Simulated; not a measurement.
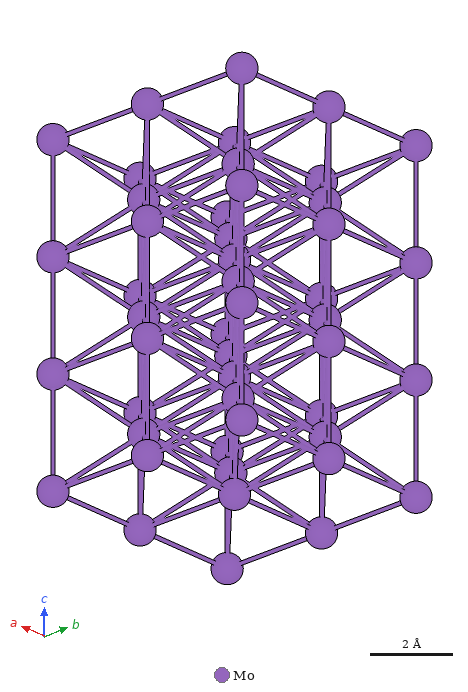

The starting point is a symmetric starting cell of Mo. The picture is a ball-and-stick view of the conventional cell (2 times the calculation's cell), repeated 2 × 2 × 3 with one cell outlined, seen from a free direction. Lengths and directions refer to the drawn axes.

The calculation used an electronic-structure code, DFT PBEsol, scalar-relativistic, plane waves, PAW. Settings: plane-wave cutoff 420 eV; k-point mesh 16 × 16 × 16; occupations gaussian; smearing width 0.1 eV; no spin polarisation.

The variant: The cell is strained by +4.4 % roughly along [3 −1 0], +3.8 % roughly along [1 3 −1], +3.4 % along [0 1 3] (volume +12.1 %), the atoms keeping their fractional coordinates. No relaxation follows. The starting cell wasn't computed here and needn't be at equilibrium, so pressure and forces aren't due to the change alone.

Q: Predict the response.

A: The pressure is −27.0 GPa (not all of it need come from the change, since the unchanged cell can be under pressure at this level too). The principal stresses (compression positive) are −26.1 GPa roughly along [0 1 3], −26.8 GPa roughly along [0 3 −1], −28.2 GPa roughly along a. All forces vanish by symmetry. Near-neighbour distances before and after: Mo–Mo 3.142 → 3.252 to 3.279 Å, Mo–Mo 2.721 → 2.823 to 2.831 Å. The space group (tolerance 0.01 Å) goes from Im-3m (No. 229) to Immm (No. 71).

Drawn alike, the variant:

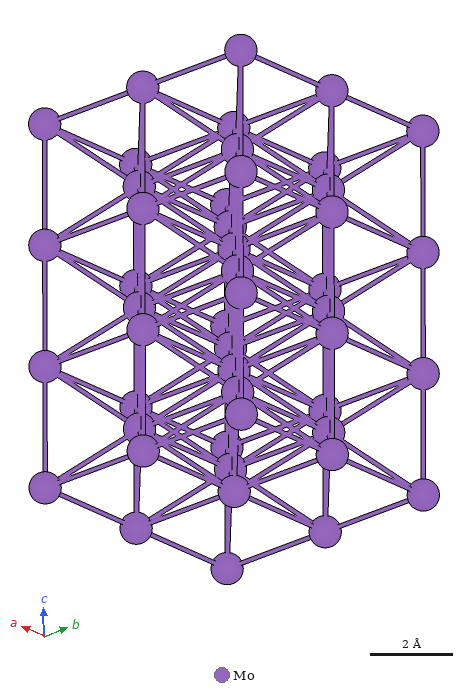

Run time: the PBEsol single point behind this took 27 s of wall time on one thread (processor not recorded). The command was `dft run input.yaml --threads 1 --pin off --max-ram 1331MiB --backend cpu --events-out ev --progress --plain --runs-dir out`. The program was a development build.
